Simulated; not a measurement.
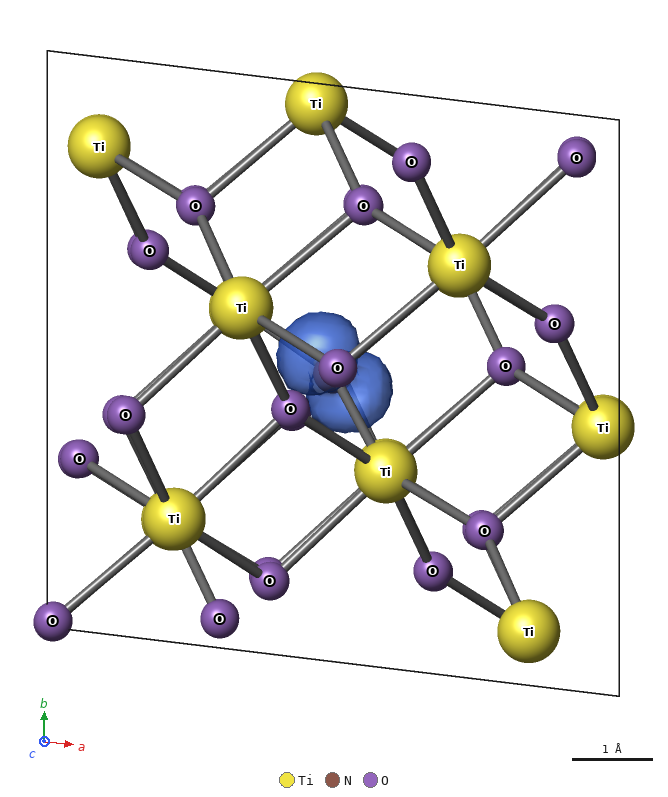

*N on an oxygen site in TiO2 (48-site supercell, relaxed). Spin density (up less down): blue surfaces at +0.15, none at −0.15 e/Å³, in the supercell (defect at the centre) seen along the c axis.*

Host space group C2/c; k mesh 2×2×1, Gaussian smearing of 0.05 eV; spin-polarised. The host cell comes from a database of computed structures, not from a measurement. Periodic copies of the defect are only 7.7 Å apart, so its states may overlap. The defect started at one place with small seeded moments; other sites and spin states weren't tried.

The calculation used an electronic-structure code, DFT PBE, scalar-relativistic, plane waves, PAW.

Core electrons are frozen (PAW), so the fields are smoothed inside the atomic spheres.

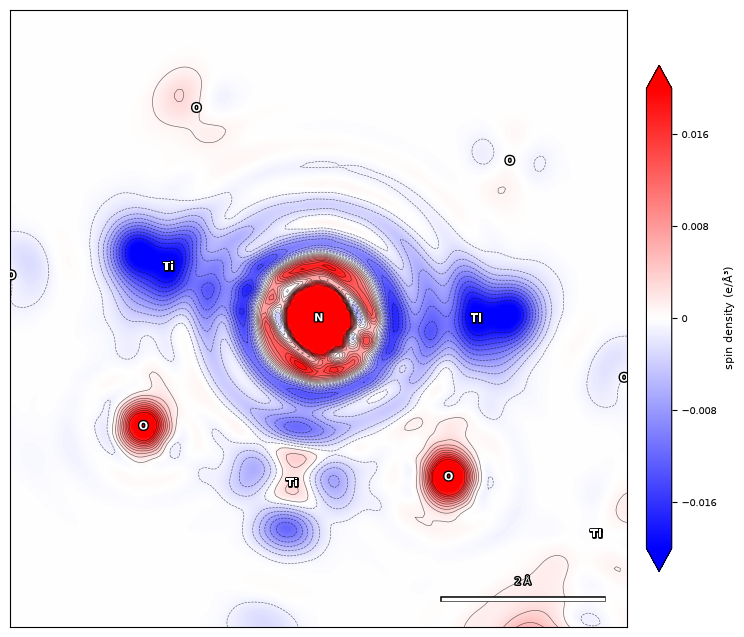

The same field as a map on a plane through the defect site (centre) and two of its neighbours; periodic copies of the defect may show near the edges.

> What does the spin density show?

The supercell carries 1.0 μB.
- The unpaired spin is localised: about 95 % of it stands above the even share that like atoms far from the site hold, and about 70 % lies on the four atoms within 2.1 Å of the site, out of 48. The largest shares are on the N atom at the site (70 %) and two O atoms 2.8 Å from the site (10 % together).
- Shares are sums over atomic cells sized by the Bader volumes, so neighbours' cells catch the tails of the central atom's orbitals, and their own moments can be near zero or opposite.

Run times: 3 timed runs behind this (inputs of 48 atoms) took 11 s to 5 min of wall time each, on 4 threads of Arm Neoverse N1. Launch command: `dft run input.yaml --threads 4 --pin off --max-ram 10240MiB --backend cpu --events-out ev --progress --plain --runs-dir out`. The machines were shared with other jobs. The program was a development build.
